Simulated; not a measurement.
# Single-point calculation of C (part 2 of 2)

Continued. System: C (slab, 20 atoms in the cell). Method: DFT PBEsol, scalar-relativistic, plane waves, PAW, no spin polarisation; cutoff 420 eV, 12×12×1 k-mesh, Gaussian smearing of 0.05 eV. The structure derives from an entry of the Crystallography Open Database. It belongs to a series of runs on one base structure; here: (0 0 1) slab cut from the bulk.

Geometry of the input (Å; fractional positions):
```
2.5054  0.0000  0.0000
-1.2527  2.1697  0.0000
0.0000  0.0000  34.1008
C  0.3333  0.6667  0.2199
C  0.0000  0.0000  0.2351
C  0.0000  0.0000  0.2802
C  0.6667  0.3333  0.2953
C  0.6667  0.3333  0.3411
C  0.0000  0.0000  0.3563
C  0.0000  0.0000  0.4013
C  0.3333  0.6667  0.4165
C  0.3333  0.6667  0.4623
C  0.0000  0.0000  0.4775
C  0.0000  0.0000  0.5225
C  0.6667  0.3333  0.5377
C  0.6667  0.3333  0.5835
C  0.0000  0.0000  0.5987
C  0.0000  0.0000  0.6437
C  0.3333  0.6667  0.6589
C  0.3333  0.6667  0.7047
C  0.0000  0.0000  0.7198
C  0.0000  0.0000  0.7649
C  0.6667  0.3333  0.7801
```

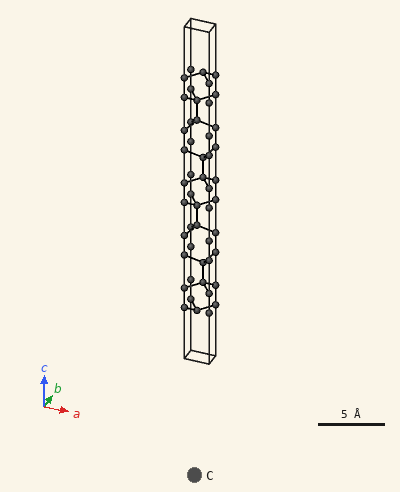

The structure as given in the input (ball-and-stick view of the cell of the calculation, with the vacuum cut short, seen slightly off an axis). An atom can appear more than once, as a periodic image.

```
WARN: The output density's exchange-correlation potential varies sharply where the density is thin. Do not read a vacuum level from v_tot or v_xc, or from such a field of the output density. On a cell that repeats whose density bears no net charge and no dipole along the vacuum's axis use v_es (v_loc + v_h of the components); under efield.dipole_correction with no amplitude use v_es + v_field, which holds any external_charges[].barrier, or the levels of the report's work_function block, which leave it out; under a non-zero efield.amplitude the vacuum is tilted and has no level; on a cell that repeats and bears such a dipole with no correction it is tilted too, and efield.dipole_correction with no amplitude gives each side of its ramp a level where efield: is served; in a cell that repeats whose density bears a net charge (total_charge, or a fill off its count) it is curved and has none; of a slab under crystal.periodic whose density bears no net charge use v_es, which has a level on each side, short of where the two are joined; of another it falls or rises all the way out and has none; of a slab beside external_charges read slab_vacuum_level instead, which it has where they leave it neutral. The grid or the basis barely resolves most such structure, and the values can differ between equally converged runs; as a rule a tighter scf.convergence.dr2_threshold does not remove it. Where the density itself ripples (under the LDA too) a higher basis.ecutwfc lessens it. The files hold the spikes' plane waves up to the density's cutoff. Files: v_tot_of_output_density and the like, and their columns of v_z.tsv (output.write_potential); v_xc_of_output_density and the like, and their columns of v_comp_z.tsv (output.write_potential_components). Measured: with its Gaussian average of σ = 0.25 Å subtracted twice, the exchange-correlation potential is over 0.1 eV at 1780 of the grid points where the equally averaged density (valence and model cores) is under 1e-3 e/Å³, and 0.326 eV at the most among them, at an averaged density of 8.8e-8 e/Å³. The input density's (outcome.potential() and, of a run that writes arrays, v_tot and v_xc) is over 0.1 eV, so measured, at 626 points of its own thin density, 0.191 eV at the most. See output.write_potential in the manual, Limitations
SCF converged after 19 iterations
Free energy (F): -4927.936628 eV
Harris-Foulkes:  -4927.936628 eV  (|F-HF|=1.48e-8)
Internal energy: -4927.915065 eV  (E = F + TS)
E sigma→0 (E₀):  -4927.925846 eV
Entropy (-TS):   -0.021563 eV (-1.078 meV/atom)
Fermi energy:    6.460028 eV
Dipole field:    D = 0.000038 V/Å  (p = 0.000039 e·Å, saw-weighted, corrected)
Work function:   Φ+ = 5.6171 eV   Φ− = 5.6184 eV
Levels:          The Fermi level and band energies are counted from a zero that moves with the ramp; work functions are not
--- Per-component energies (eV) ---
  E_band       = -264.371160
  E_kinetic    = 1834.653890
  E_local      = -95818.955005  (includes V_loc(G=0)·N_el)
  E_nonlocal   = 535.820425
  E_hartree    = 47259.903017
  E_xc         = -964.714528
  E_vxc        = -1200.948318  (∫ρ·V_xc dr)
  E_paw        = -1905.939823  (= ΣΔE_a)
  E_vpaw       = -134.673076  (= ΣTr[D̂ρ^β])
  E_aug_tail   = 0.000168  (compensation charges beyond the density's cutoff)
  E_efield     = 0.000000  (sawtooth field / dipole correction)
  E_vefield    = 0.000000  (∫n·V_field dr)
  E_ewald      = 44130.894782
  E_core_change = 0.422010  (= ΣΔE_core)
  E_smearing   = -0.021563  (= −TS)
  E_closure    = 0.000000  (closes the sum)
  Σ components = -4927.936628   (vs F -4927.936628, Δ=0.00e0)
--- Forces (eV/Å), atoms counted from 1 ---
  atom   1  C      0.00000000     0.00000000     4.24526951
  atom   2  C     -0.00000000    -0.00000000    -4.79759304
  atom   3  C      0.00000000     0.00000000     0.82506782
  atom   4  C      0.00000000    -0.00000000    -0.37592990
  atom   5  C      0.00000000    -0.00000000     0.16093507
  atom   6  C      0.00000000     0.00000000    -0.07862982
  atom   7  C     -0.00000000    -0.00000000     0.03539441
  atom   8  C      0.00000000     0.00000000    -0.01967787
  atom   9  C      0.00000000     0.00000000     0.01256529
  atom  10  C      0.00000000    -0.00000000    -0.00884625
  atom  11  C      0.00000000     0.00000000     0.00883435
  atom  12  C      0.00000000    -0.00000000    -0.01264702
  atom  13  C      0.00000000    -0.00000000     0.01975727
  atom  14  C      0.00000000     0.00000000    -0.03535356
  atom  15  C      0.00000000    -0.00000000     0.07859993
  atom  16  C      0.00000000     0.00000000    -0.16093119
  atom  17  C      0.00000000     0.00000000     0.37592312
  atom  18  C      0.00000000    -0.00000000    -0.82504423
  atom  19  C      0.00000000     0.00000000     4.79755665
  atom  20  C     -0.00000000    -0.00000000    -4.24527000
  max |Σ_I F_I| component: 1.95e-5 eV/Å
--- Stress (GPa, compression-positive) ---
        0.099433       0.000000       0.000000
        0.000000       0.099433       0.000000
        0.000000       0.000000      -2.296131
  P = ⅓ Tr σ = -0.6991 GPa (-6.991 kbar)
--- Band table (eV; the first three rows and the last of 19) ---
  k-point 0: bands = ["-16.3247", "-16.0365", "-15.6217", "-15.0805", "-14.5080", "-13.7360", "-12.8926", "-11.9670", "-10.9998", "-10.5339", "-7.6854", "-6.4321", "-5.0182", "-3.5075", "-1.9518", "-0.2612", "1.3747", "2.4761", "2.4761", "2.6977", "2.6977", "2.9604", "3.0031", "3.0031", "3.3539", "3.3539", "3.8547", "3.8547", "4.2926", "4.2926", "4.3658", "4.7490", "4.7490", "5.1588", "5.1588", "5.8203", "5.8203", "5.8357", "5.8357", "6.4830", "6.5609", "10.8329", "10.8329", "11.1953", "11.2879", "11.2879", "11.7053", "11.8297", "11.8297", "11.9693", "12.0513", "12.2901", "12.2901", "12.7040", "12.8836", "13.4388", "13.4388", "13.4919", "13.5614", "13.7143"]
  k-point 1: bands = ["-16.1514", "-15.8636", "-15.4494", "-14.9090", "-14.3372", "-13.5668", "-12.7255", "-11.8025", "-10.8385", "-10.3779", "-7.5278", "-6.2821", "-4.8780", "-3.3805", "-1.8443", "-0.1821", "1.4045", "1.6101", "1.8443", "2.0964", "2.1561", "2.3269", "2.5262", "2.6461", "2.9118", "3.0267", "3.0487", "3.5067", "3.5144", "3.9491", "3.9742", "4.2788", "4.4083", "4.4522", "4.8754", "5.0118", "5.0350", "5.5342", "5.5503", "6.5802", "6.6178", "10.8869", "11.1391", "11.2385", "11.4815", "11.7022", "11.7884", "11.9432", "12.1791", "12.2472", "12.2729", "12.4450", "12.8027", "12.9812", "13.1221", "13.2257", "13.7060", "13.8471", "13.9020", "14.0106"]
  k-point 2: bands = ["-15.6334", "-15.3466", "-14.9342", "-14.3965", "-13.8266", "-13.0618", "-12.2266", "-11.3117", "-10.3574", "-9.9116", "-7.0666", "-5.8463", "-4.4764", "-3.0285", "-1.5781", "-0.4509", "-0.1829", "0.0249", "0.1861", "0.5936", "1.0627", "1.2514", "1.4945", "1.5010", "1.6263", "1.8331", "2.1557", "2.2530", "2.6130", "2.7106", "3.0336", "3.2249", "3.2722", "3.3386", "3.7350", "3.8628", "4.1797", "4.8330", "4.8496", "6.5456", "6.5463", "10.6901", "10.8593", "11.2024", "11.8237", "12.0612", "12.1912", "12.5874", "12.6917", "12.7034", "12.8322", "12.8925", "12.9345", "13.3361", "13.6913", "14.0070", "14.2742", "14.3230", "14.4330", "14.5961"]
  k-point 18: bands = ["-9.1896", "-8.9409", "-8.7058", "-8.7057", "-8.5984", "-8.5289", "-8.5289", "-8.0415", "-7.9181", "-6.6232", "-6.3906", "-6.3906", "-6.0560", "-6.0560", "-5.8914", "-5.6961", "-5.6961", "-5.0872", "-4.6926", "-4.6926", "-4.2514", "-4.1148", "-4.1148", "-3.9547", "-3.0059", "-3.0059", "-2.3179", "-2.3179", "-2.0056", "-2.0056", "-1.4036", "-0.5373", "-0.0821", "-0.0820", "0.3073", "0.3073", "0.3117", "0.9842", "1.2051", "6.3794", "6.3794", "10.6858", "10.6859", "11.5370", "11.5371", "13.4566", "13.4566", "13.6218", "14.4697", "14.7715", "14.7715", "15.5377", "16.3408", "16.3408", "16.6066", "17.4417", "17.7317", "17.7317", "17.9743", "18.0305"]
```

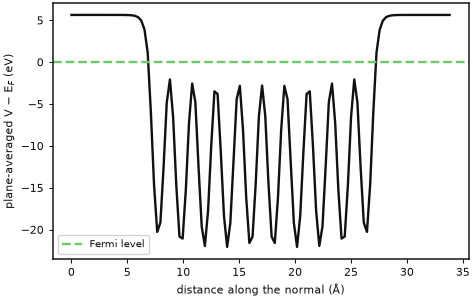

Plane average of the electrostatic potential energy of an electron across the cell, from the Fermi level. The vacuum level lies 5.62 eV above the Fermi level.

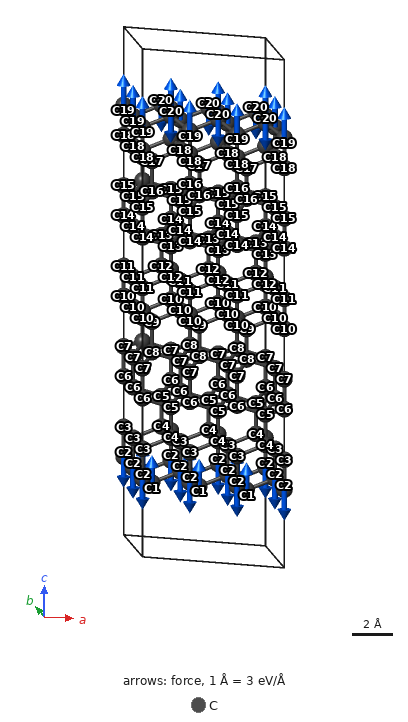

Forces on the atoms as blue arrows (ball-and-stick view of the 3 × 2 repeat of the cell, with the vacuum cut short, seen slightly off an axis; atoms are numbered from 1 in the order of the input); the smallest are left out. The largest act on C2, C19 (4.80 eV/Å); C1, C20 (4.25 eV/Å). The geometry is not a stationary point of this energy.

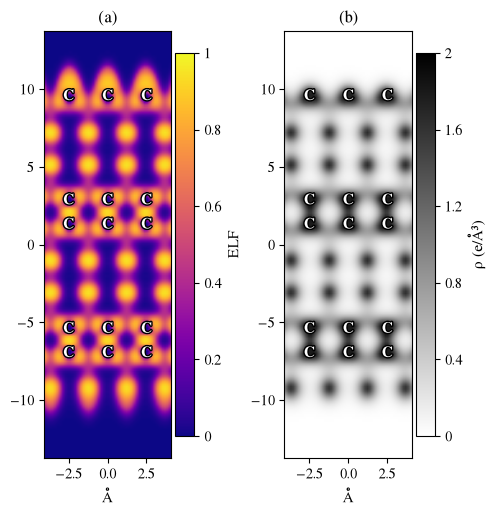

(a) electron localisation function; (b) valence pseudo-density on the (100) plane of the calculation cell, a cut from vacuum to vacuum. The section cuts through C sites. The density dies away to nearly zero in the vacuum. In a PAW calculation such maps are meaningful between the atoms, not at the nuclei.

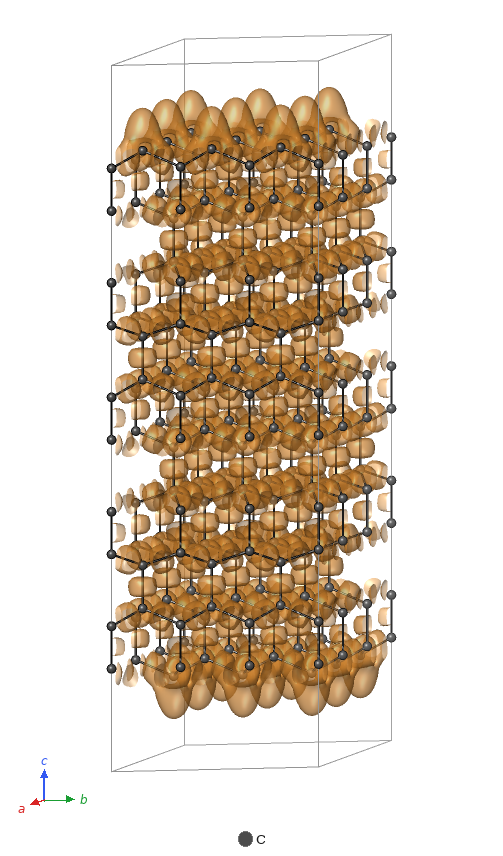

Isosurface of the ELF at 0.7 (orange), seen slightly off an axis. Only the valence region is drawn (cores and ρ < 0.01 e/Å³ removed). Sticks mark near contacts.

Results in brief

```csv
quantity,value
outcome,converged
electrons treated,80
free energy,−4927.9366 eV
"work function, top face",5.62 eV
"work function, bottom face",5.62 eV
Fermi energy,6.460 eV
gap on the k-point mesh,none (metallic)
work function (upper face),5.62 eV
largest force (length of the vector),4.798 eV/Å
wall time,30 s (CPU time 59 s)
peak memory,0.52 GiB
```

Remarks

The program warns: the exchange-correlation potential is rough where the density is thin.

Hardware used: 2 threads of Arm Neoverse V1. The host was shared with other jobs. The program was a development build.
